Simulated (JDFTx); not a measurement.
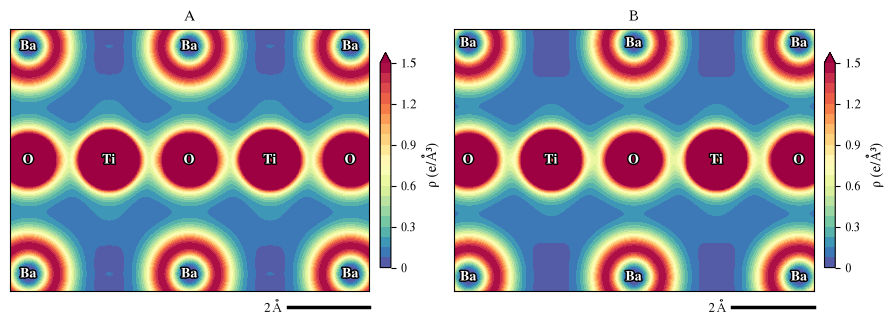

BaTiO₃. The valence pseudo-density of two cells that differ in size, on the (101̄) plane of each (indices in the axes of the calculation cell), at one length scale and on one colour scale; one has 12.3 and the other 13.4 Å³ an atom.

Space group Pm-3m.

Level of theory: Kohn-Sham DFT of a periodic cell, PBEsol, PseudoDojo-SR-PBEsol-0.4.1-standard (JDFTx).

The density is the valence pseudo-density of a pseudopotential calculation; it isn't the true density close to the nuclei.

The larger cell:

```cif
data_structure
_symmetry_space_group_name_H-M 'P 1'
_symmetry_Int_Tables_number 1
_cell_length_a 4.0587
_cell_length_b 4.0587
_cell_length_c 4.0587
_cell_angle_alpha 90.000
_cell_angle_beta 90.000
_cell_angle_gamma 90.000
_cell_volume 66.86
loop_
_atom_site_label
_atom_site_type_symbol
_atom_site_fract_x
_atom_site_fract_y
_atom_site_fract_z
_atom_site_occupancy
Ba1 Ba 0.50000 0.50000 0.50000 1
Ti1 Ti 0.00000 0.00000 0.00000 1
O1 O 0.00000 0.00000 0.50000 1
O2 O 0.00000 0.50000 0.00000 1
O3 O 0.50000 0.00000 0.00000 1
```

The smaller cell: a = 3.952 Å, b = 3.952 Å, c = 3.952 Å, α = 90.00°, β = 90.00°, γ = 90.00°.

Which panel shows the smaller cell, and what does the compression change?

Panel A is the smaller cell, by 8 % in volume. From the larger cell to the smaller, the shortest Ba–O contact goes from 2.87 to 2.79 Å, and the density at its midpoint from 0.18 to 0.21 e/Å³; Ti–O goes from 2.03 to 1.98 Å; the pressure goes from −10 to 2.9 GPa; the Kohn–Sham gap goes from 1.7 eV to 1.9 eV.

Of two timed runs behind this (PBEsol equation of state; inputs of 5 atoms), the shorter took 1.7 min of wall time and the longer 1.8 min, on one thread of Intel Xeon 6975P-C (Granite Rapids). Launch command: `jdftx -c 1 -i BaTiO3.in -o BaTiO3.out`. The hosts were shared, so the times are rough.
